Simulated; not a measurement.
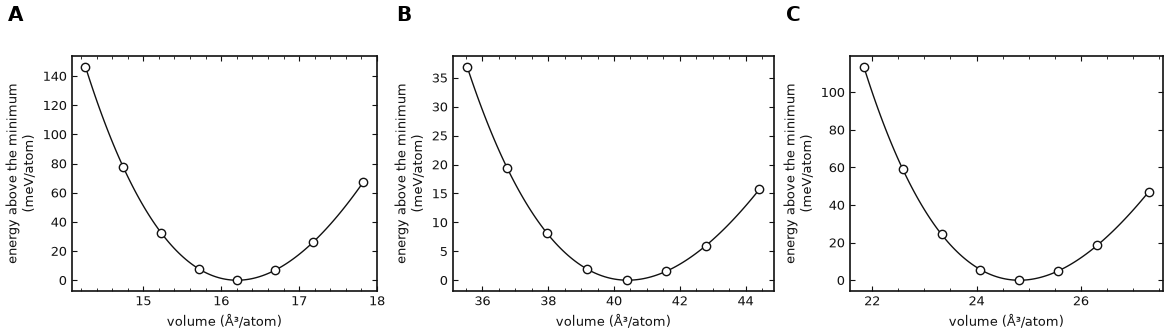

Each panel shows the energy above the minimum against volume for one of these solids: CsBr, Pm-3m (No. 221); Hg₄Pt, Im-3m (No. 229); NbSiAs, P4/nmm (No. 129).

How it was computed, with an electronic-structure code: third-order Birch-Murnaghan fit to density functional energies at scaled volumes of the given relaxed cell, shape and atoms relaxed at each volume (as far as symmetry leaves them free); energies count from the fitted minimum; plane waves with PAW datasets, Γ-centred k mesh. Level: r2SCAN, no spin polarisation.

Match the panels to the solids.

A is NbSiAs (energy above the minimum from 0.0 meV/atom to 146.3 meV/atom, V0 16.2 Å³/atom, B0 159 GPa); B is CsBr (energy above the minimum from 0.0 meV/atom to 36.9 meV/atom, V0 40.42 Å³/atom, B0 15.4 GPa); C is Hg₄Pt (energy above the minimum from 0.0 meV/atom to 113.5 meV/atom, V0 24.82 Å³/atom, B0 75.8 GPa).

Cost: 24 of the runs behind this (inputs of 2 to 6 atoms) needed 2.5 s to 4.7 min of wall time each (median 29 s), on one thread of various Arm Neoverse and Intel Xeon processors. The hosts were shared, and the program was a development build.
